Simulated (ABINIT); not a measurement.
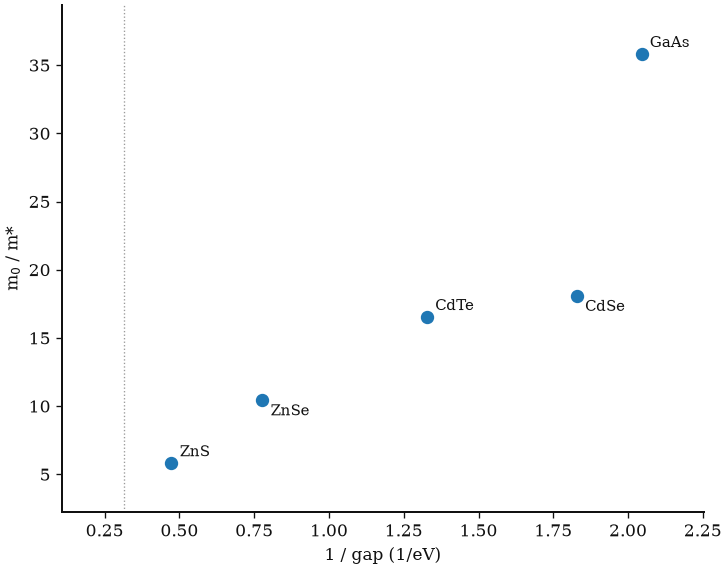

Inverse electron mass at the conduction-band bottom at Γ (harmonic mean of the principal masses, from density-functional perturbation theory in ABINIT) against the inverse direct gap on the same cell, functional and potentials, for zincblende compounds. No spin polarisation, no spin-orbit coupling; potentials: PseudoDojo NC SR LDA v0.4.1 standard, PseudoDojo NC SR PBE v0.4.1 standard and PseudoDojo NC SR PBEsol v0.4 stringent.

```csv
compound,functional,a (Å),gap at Γ (eV),m*/m0
GaAs,LDA,5.601,0.489,0.0279
CdSe,PBE,6.141,0.547,0.055
CdTe,PBEsol,6.410,0.753,0.060
ZnSe,PBE,5.668,1.287,0.096
ZnS,PBE,5.404,2.113,0.171
```

MgS (LDA, a = 5.666 Å) has a gap of 3.166 eV (dotted line). Estimate its electron mass.

Answer. The two-band k·p rule m0/m* = 1 + Ep/Eg turns each pair into an energy Ep: GaAs 17.0, CdSe 9.3, CdTe 11.7, ZnSe 12.1 and ZnS 10.2 eV, with a median of 11.7 eV. Ep varies from compound to compound, so the gap fixes the mass only roughly. With the median, m*/m0 = 1/(1 + 11.7/3.166) = 0.213. The run gives 0.243 (Ep = 9.9 eV), so the estimate is 12 % low.

This Ep is only what the two-band rule gives at this level of theory; tabulated Kane energies are larger. An understated gap makes such a mass too light. Spin-orbit coupling is left out, which matters for Te, Se and As. GaAs: the cell was built by a generator and isn't the measured one. The usual form of CdSe is wurtzite, though both occur. ZnSe: the cell was built from a pattern and not relaxed, so its bond lengths can be off. The usual form of MgS is rocksalt.

Timing: 12 timed runs behind this (inputs of 2 atoms) took 18 s to 5.7 min of wall time each (median 73 s), on 1 to 4 threads or MPI ranks of various AMD EPYC, Arm Neoverse and Intel Xeon processors. For example: LDA single point (2 runs), 19 to 43 s each on one thread; PBE single point (3 runs), 35 s to 2.3 min each on 1 to 4 threads or MPI ranks; PBEsol single point, 91 s on one thread. Launch command of the longest: `abinit run.abi > log 2>&1`. Each time covers all that its run computed. The hosts were shared with other jobs.
